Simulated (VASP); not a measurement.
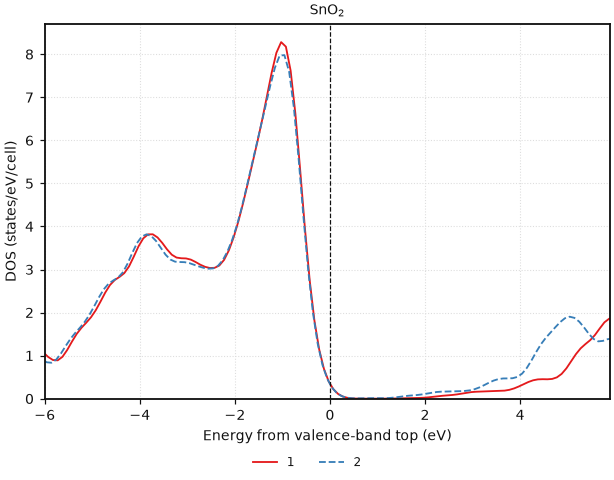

Total densities of states of rutile-type SnO2, space group P4_2/mnm (No. 136), 6 atoms in the cell (a = 4.771 Å, c = 3.217 Å (tetragonal axes)), by two methods on the same cell. The DOS curves are built from the levels of the k mesh with Gaussians 0.55 eV wide, which also blur the band edges; ripples of that width can come from the mesh. Each is counted from its own valence-band top.

### Which curve is which? The methods: r2SCAN, PBEsol.

1 is r2SCAN; 2 is PBEsol. r2SCAN gives a gap of 1.68 eV and PBEsol gives a gap of 0.88 eV.

Settings. r2SCAN: VASP PAW PBE potentials, release 64 (Sn_d, O), no spin polarisation, no spin-orbit coupling, 6×6×8 k mesh, 520 eV cutoff, Gaussian smearing of 0.03 eV (VASP). PBEsol: VASP PAW PBE potentials, release 64 (Sn_d, O), no spin polarisation, no spin-orbit coupling, 6×6×8 k mesh, 520 eV cutoff, Gaussian smearing of 0.03 eV (VASP 6.6.1).

Gaps are the smallest over all k points computed. The PAW data sets were made with another functional. LDA, GGA and most meta-GGA functionals understate gaps. The cell was relaxed beforehand with PBEsol.

Wall-clock times with 6 atoms in the input: PBEsol band structure, 61 s; r2SCAN band structure, 3.5 min. They ran on 2 MPI ranks of Intel Xeon 6975P-C (Granite Rapids). Launch command: `mpirun -np 2 vasp_std > vasp.out`. The times give a sense of scale, and aren't a controlled comparison. The hosts were shared with other jobs, which can slow a run.
